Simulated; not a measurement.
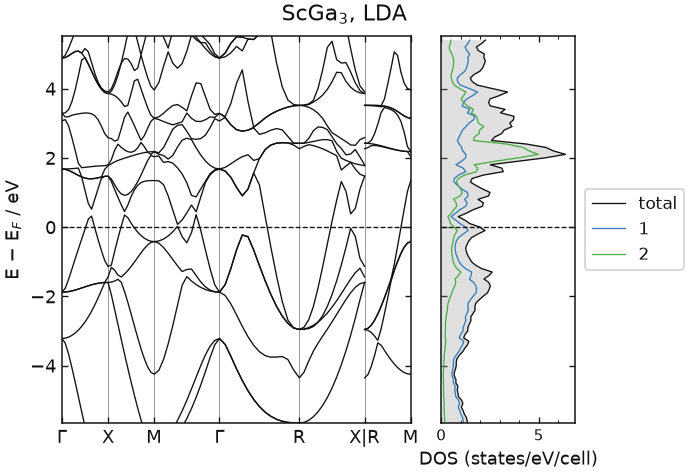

Band structure and density of states. Energies are counted from the Fermi level. The partial curves are projected on Löwdin-orthogonalised atomic shells.

Structure: ScGa3, space group Pm-3m (No. 221), 4 atoms in the cell; a = 4.12 Å, b = 4.12 Å, c = 4.12 Å, α = 90.00°, β = 90.00°, γ = 90.00°.

Level of theory: DFT LDA, scalar-relativistic, plane waves, PAW, no spin polarisation, 12×12×12 k mesh, Gaussian smearing of 0.1 eV.

Question: Assign each number in the legend. The candidates: Ga, Sc.

Answer: 1 is Ga; 2 is Sc.

Question: Metal, semiconductor or insulator?

Answer: A metal: 2 bands cross the Fermi level along this path.

The cell is at −7 GPa in this functional.

Run time: the LDA single point behind this (4 atoms in its input) took 35 s on one thread of AMD EPYC 7R43 (Zen 3), with a peak memory of 0.51 GiB. The host was shared with other jobs. The program was a development build.
